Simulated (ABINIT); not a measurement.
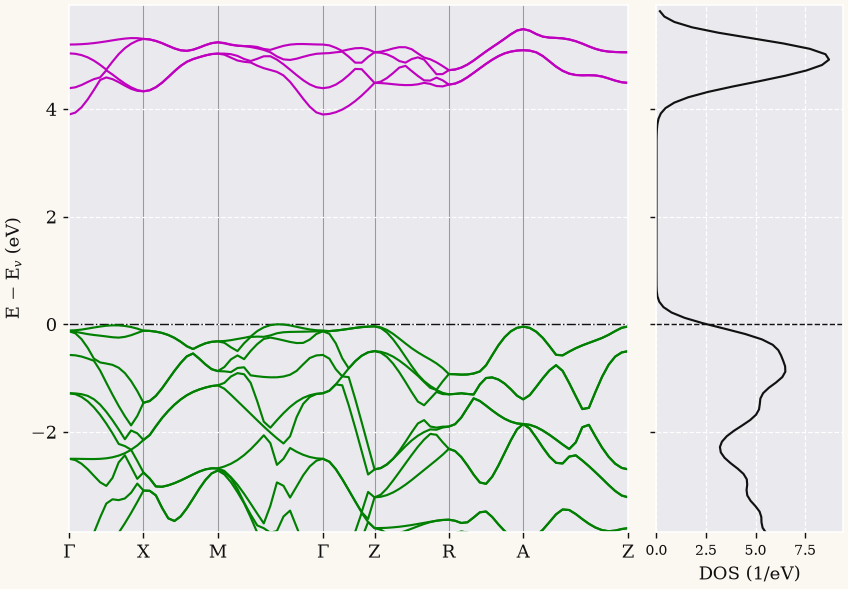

Band structure and density of states. Energies are counted from the top of the valence band. The path runs straight from each named point to the next. The DOS curve is built from the levels of the k mesh with Gaussians 0.55 eV wide, which also blur the band edges; ripples of that width can come from the mesh.

Q: Which Bravais lattice do the labels of the path belong to?

A: A primitive tetragonal lattice: the path Γ–X–M–Γ–Z–R–A–Z runs through the special points of its Brillouin zone.

This input was run:

```
ndtset 2

pp_dirpath "./"
pseudos "Zr.LDA_PW-JTH.xml, O.LDA_PW-JTH.xml"

acell 3*1.0
rprim
     6.7956441168     0.0000000000     0.0000000000
     0.0000000000     6.7956441168     0.0000000000
     0.0000000000     0.0000000000     9.7831121472
ntypat 2
znucl 40 8
natom 6
typat 1 1 2 2 2 2
xred
     0.5000000000     0.5000000000     0.5000000000
     0.0000000000     0.0000000000     0.0000000000
     0.5000000000     0.0000000000     0.7970000000
     0.5000000000     0.0000000000     0.2970000000
     0.0000000000     0.5000000000     0.7030000000
     0.0000000000     0.5000000000     0.2030000000

ecut 23.0
pawecutdg 45.0

ixc 7

occopt 3
tsmear 0.05 eV

nstep 100

iomode 3
prtwf 0
prteig 0
prtebands 0
enunit 1
prtden1 1

kptopt1 1
ngkpt1 7 7 5
nshiftk1 1
shiftk1 0.0 0.0 0.0
nband1 29
tolvrs1 1.0e-9

iscf2 -2
getden2 1
nband2 35
nbdbuf2 4
tolwfr2 1.0e-11
kptopt2 -7
ndivsm2 8
prteig2 1
kptbounds2
     0.0000000000     0.0000000000     0.0000000000
     0.0000000000     0.5000000000     0.0000000000
     0.5000000000     0.5000000000     0.0000000000
     0.0000000000     0.0000000000     0.0000000000
     0.0000000000     0.0000000000     0.5000000000
     0.0000000000     0.5000000000     0.5000000000
     0.5000000000     0.5000000000     0.5000000000
     0.0000000000     0.0000000000     0.5000000000
```

System: ZrO2, space group P4_2/nmc (No. 137), 6 atoms in the cell.

Method: LDA, JTH PAW LDA v2.0, no spin polarisation, no spin-orbit coupling, 7×7×5 k mesh, 626 eV cutoff, Fermi-Dirac smearing of 0.05 eV (ABINIT).

Q: Is there a gap? Give its size, its kind and where the band edges lie.

A: The material is gapped. The gap along this path is 3.90 eV and indirect, from the valence-band top between M and Γ to the conduction-band bottom at Γ; the smallest direct gap is 4.01 eV, at Γ. At Z the top valence band lies only 0.04 eV lower.

Q: What are the direct gaps at Z, M and Γ?

A: The direct gaps are 4.53 eV at Z, 5.35 eV at M and 4.01 eV at Γ.

Q: How much do the top valence band and the lowest conduction band disperse along the path?

A: The top valence band spans 0.9 eV and the lowest conduction band 1.2 eV.

LDA, GGA and most meta-GGA functionals understate gaps. The cell is at −8 GPa in this functional. The usual form of ZrO2 is monoclinic.

Run time: the LDA band structure behind this (6 atoms in its input) took 2.9 min (wall time) on one thread of Arm Neoverse V2. The command was `abinit run.abi > log 2>&1`. The host was shared, so the time is rough.
